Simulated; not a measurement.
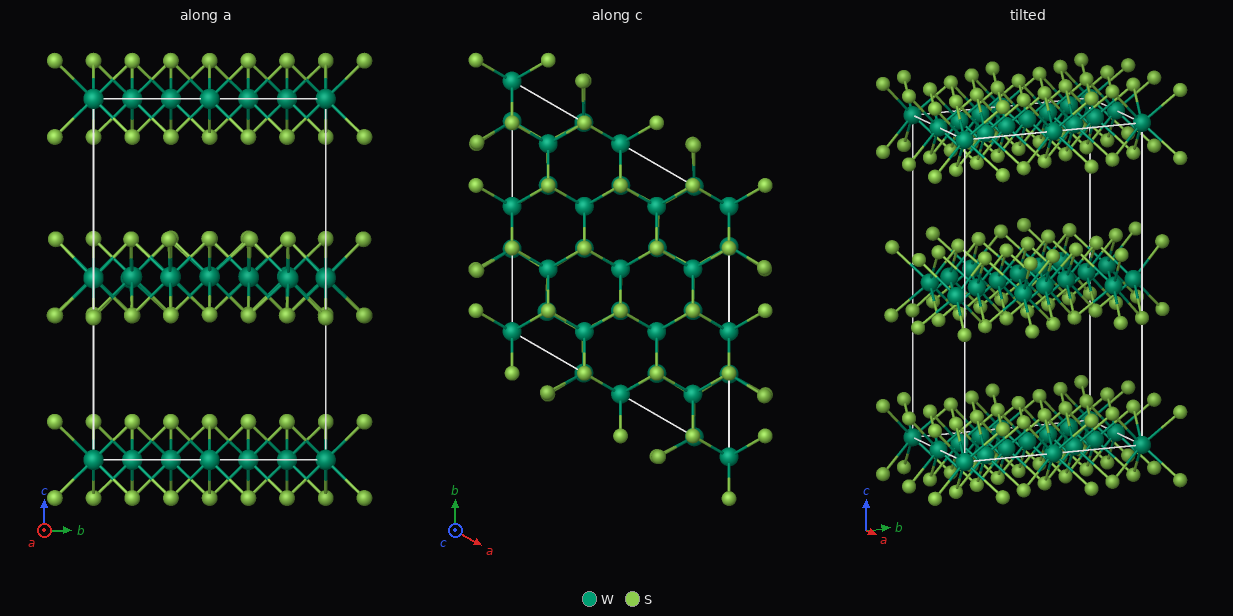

The figure gives a ball-and-stick picture of the atoms, viewed along the a axis, along the c axis and slightly off an axis. The simulation cell is drawn as a box. A few atoms beyond the faces are included.

Edges and angles: a = 11.043 Å, b = 11.043 Å, c = 14.871 Å, α = 90.00°, β = 90.00°, γ = 120.00°.

The composition is W24S47.

**Describe the environment of the S atoms.**

Each S has three W in a trigonal pyramidal arrangement at about 2.4 Å.

**Is the bonded network molecular, chain-like, layered or three-dimensional?**

The contacts within bonding distance build WS2 and W12S23 layers parallel to (001).

The structure comes from a structure listed in the Materials Project, repeated into a supercell with a point defect put in. The atoms were relaxed in a fixed cell with DFT PBE, scalar-relativistic, plane waves, PAW.

Time and hardware: the PBE relaxation behind this (71 atoms in its input) took 4.6 min of wall time on 8 threads of Intel Xeon Platinum 8488C (Sapphire Rapids), with a peak memory of 16 GiB. The host was shared with other jobs. The program was a development build.
